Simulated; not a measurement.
Consider KCNO.

Space group Ima2; not relaxed (largest force 0.4 eV/Å). The cell comes from a database of computed structures, not from a measurement.

Input file:

```
crystal:
  lattice:
    - [-3.578679, 3.072944, 3.087969]
    - [3.578679, -3.072944, 3.087969]
    - [3.578679, 3.072944, -3.087969]
  atoms:
    - { symbol: K, position: [0.252622, 0.252622, 0.0] }
    - { symbol: K, position: [0.252622, 0.752622, 0.5] }
    - { symbol: C, position: [0.745627, 0.498533, 0.747094] }
    - { symbol: C, position: [0.751439, 0.998533, 0.252906] }
    - { symbol: "N", position: [0.470837, 0.3599125, 0.6109245] }
    - { symbol: "N", position: [0.748988, 0.8599125, 0.3890755] }
    - { symbol: O, position: [0.028441, 0.638933, 0.889508] }
    - { symbol: O, position: [0.749425, 0.138933, 0.110492] }
basis:
  ecutwfc: 420
  fft_grid_basis: typed
kpoints:
  mp_grid: { grid: [6, 6, 6] }
hamiltonian:
  xc: pbe
scf:
  occupations: { method: gaussian, width: 0.05 }
output:
  forces: true
  stress: true
  eigenvalues: true
  bader: true
  write_density: true
  volumetric_format: npy
  elf: true
```

Launched as:

```sh
dft run input.yaml --threads 2 --pin off --max-ram 4096MiB --backend cpu --events-out ev --progress --plain --runs-dir out
```

The picture shows the conventional cell (a = 7.16 Å, b = 6.15 Å, c = 6.18 Å, α = 90.00°, β = 90.00°, γ = 90.00°).

Theory: DFT PBE, scalar-relativistic, plane waves, PAW.

How does the converged density differ from a superposition of free atoms?

C–N (1.20 Å): Δρ is +0.8 e/Å³ at the midpoint (inside or at the edge of a masked core, so read it with care). C–O (1.23 Å): Δρ is +0.61 e/Å³ at the midpoint (inside or at the edge of a masked core, so read it with care). K–N (2.97 Å): Δρ is about zero at the midpoint, so little or no bond charge builds up halfway. K–O (2.97 Å): Δρ is −0.007 e/Å³ at the midpoint, so little or no bond charge builds up halfway. Over the whole cell, outside the masked cores, the largest gain lies in the shortest C–N contact, between the masked cores, and the largest loss lies at the edge of the masked core of C. In all about 0.23 e an atom is rearranged against the free atoms. Bader charges: K +0.87, C +1.77, N −1.40 and O −1.25 e.

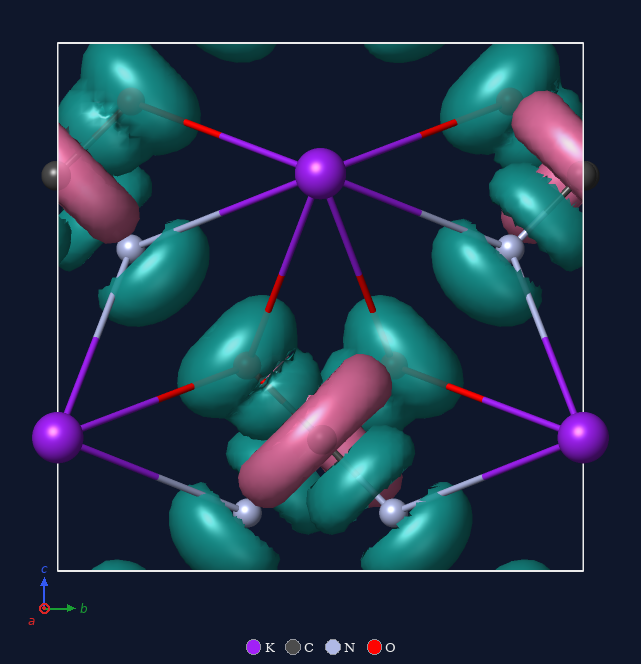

Computed deformation density: teal surfaces at +0.06 and pink ones at −0.06 e/Å³, in the conventional cell seen along the a axis (the regions close to the nuclei are left out).

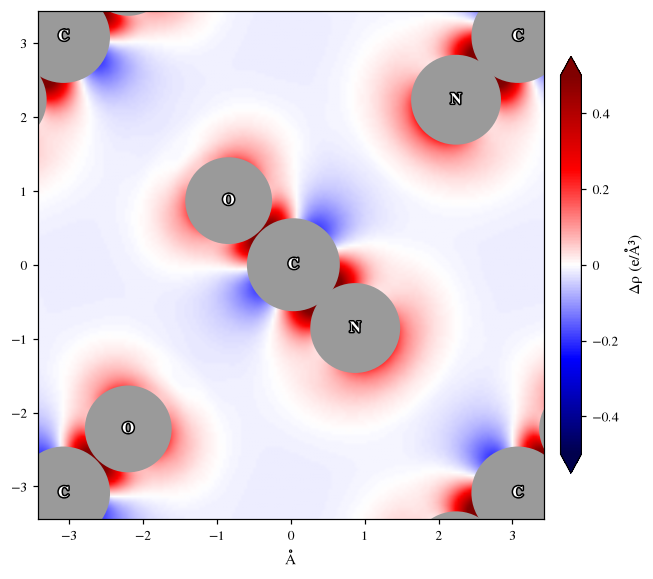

Computed deformation density: a map on the (100) plane of the conventional cell, with grey discs over the atomic cores.

Cores are masked to 1.0 Å (K), 0.6 Å (C), 0.6 Å (N) and 0.6 Å (O).

Core electrons are frozen (PAW), so the fields are smoothed inside the atomic spheres.

The run took 43 s on 2 threads of Arm Neoverse V2, on a shared host, peak memory 0.46 GiB.
